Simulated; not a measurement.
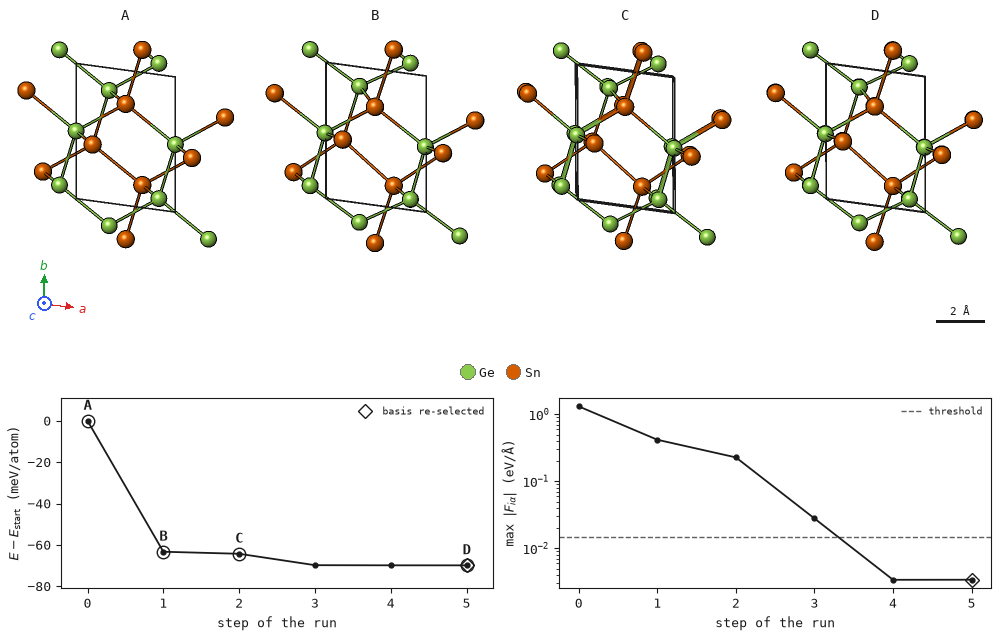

Frames of a relaxation of crystalline SnGe (set up in Cm), marked on the history of the run. A ball-and-stick model of the cell of the calculation, seen along the c axis.

Case: 3 of 6 Ge sites taken by Sn, cell and atoms relaxed.

These are results of DFT PBE, scalar-relativistic, plane waves, PAW, not measurements. Set-up: plane-wave cutoff 420 eV; k-point mesh 8 × 8 × 8; occupations gaussian; smearing width 0.1 eV; no spin polarisation; cell and atoms relaxed; force threshold 0.015 eV/Å; at most 60 steps.

Question: What happens along the run?

Answer: The energy falls by 69.9 meV per atom in 4 accepted moves (5 points after the start). Largest force component: 1.3 eV/Å at the start, 0.0034 eV/Å at the end. Pressure: 1.20 GPa at the start and −0.02 GPa at the end. At 1 point the geometry stayed and the basis and grid were re-selected for the new cell (energy shift of less than 0.05 meV per atom at most each time). The largest move relative to the cell is that of a Sn atom, 0.15 Å roughly along +b. By element the largest moves are Sn 0.15 Å, Ge 0.14 Å. Cell: a 4.390 → 4.375 Å (−0.3 %), b 6.209 → 6.240 Å (+0.5 %), c 7.605 → 7.630 Å (+0.3 %), α 114.1° → 114.4°, β 106.8° → 106.7°. Volume +0.3 %. Some distances before and after: Ge–Ge 2.689 → 2.506 Å, Sn–Sn 2.689 → 2.869 Å, Sn–Sn 2.689 → 2.831 Å, Ge–Ge 2.689 → 2.580 Å. Among the angles between lasting bonds that change: Sn–Sn–Sn 109.5° → 101.2°, Ge–Ge–Ge 109.5° → 116.0°, Ge–Sn–Ge 109.5° → 115.4°. The space group stays Cm (No. 8). From step 0 to 1: a Sn atom moves most (0.20 Å), volume +2.0 %, energy −63.3 meV per atom. From step 1 to 2: a Sn atom moves most (0.08 Å), volume −2.3 %, energy −1.0 meV per atom. From step 2 to 5: a Sn atom moves most (0.04 Å), volume +0.6 %, energy −5.6 meV per atom.

| step | E − E(0), meV/atom | largest force component, eV/Å | pressure, GPa | volume, Å³/atom | note |
| --- | --- | --- | --- | --- | --- |
| 0 | 0.00 | 1.3131 | 1.20 | 29.922 |  |
| 1 | -63.28 | 0.4175 | -0.75 | 30.535 |  |
| 2 | -64.27 | 0.2277 | 0.26 | 29.847 |  |
| 3 | -69.78 | 0.0279 | -0.11 | 30.077 |  |
| 4 | -69.85 | 0.0034 | -0.02 | 30.016 |  |
| 5 | -69.86 | 0.0034 | -0.02 | 30.016 | same geometry, new basis |

Timing: the PBE cell relaxation behind this (6 atoms in its input) took 6.6 min (wall time) on one thread of Intel Xeon 6975P-C (Granite Rapids), with a peak memory of 1.2 GiB. The command was `dft run input.yaml --threads 1 --pin off --max-ram 2560MiB --backend cpu --events-out ev --progress --plain --runs-dir out`. The host was shared with other jobs. The program was a development build.
